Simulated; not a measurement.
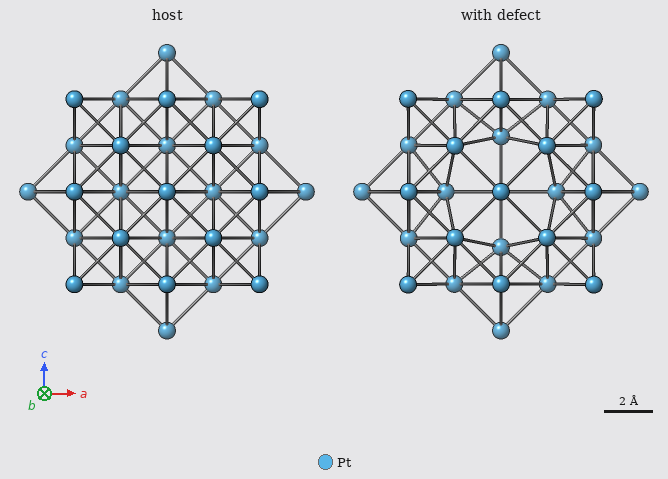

Left: perfect Pt. Right: the same region with one point defect, after relaxing the atoms in a supercell of 27 sites. A ball-and-stick model of the atoms within 6.0 Å of one point, in a slice 4.2 Å thick across the line of sight, seen along the b axis.

Computed with DFT PBEsol, scalar-relativistic, plane waves, PAW. (plane-wave cutoff 420 eV; k-point mesh 4 × 4 × 4; occupations gaussian; smearing width 0.1 eV; no spin polarisation) The cell is small and the k-mesh coarse, so the numbers are rough. The axes drawn are those of the host's conventional cell.

Q: What kind of defect was made?

A: An extra platinum atom is put between the host's atoms (an interstitial).

The charge state of the cell is 0.

Q: What does the relaxation do around it?

A: The Pt atom starts at a place that has, in the undisturbed host, about 6 Pt at 1.96 Å around it and ends with 6 Pt at 2.34 Å. Of the host's atoms, a platinum atom moves furthest from its site, by 0.38 Å. The Pt atom itself moves about 0.10 Å from where it was put, the exact value depending on how a shift of the host is counted.

Wall times, where recorded: PBEsol single point (27 atoms), 20 s; PBEsol relaxation (28 atoms), 18 min. They ran on 4 threads of Intel Xeon at 2.7 GHz. Each time covers all that its run computed. The machines were shared, and the program was a development build.
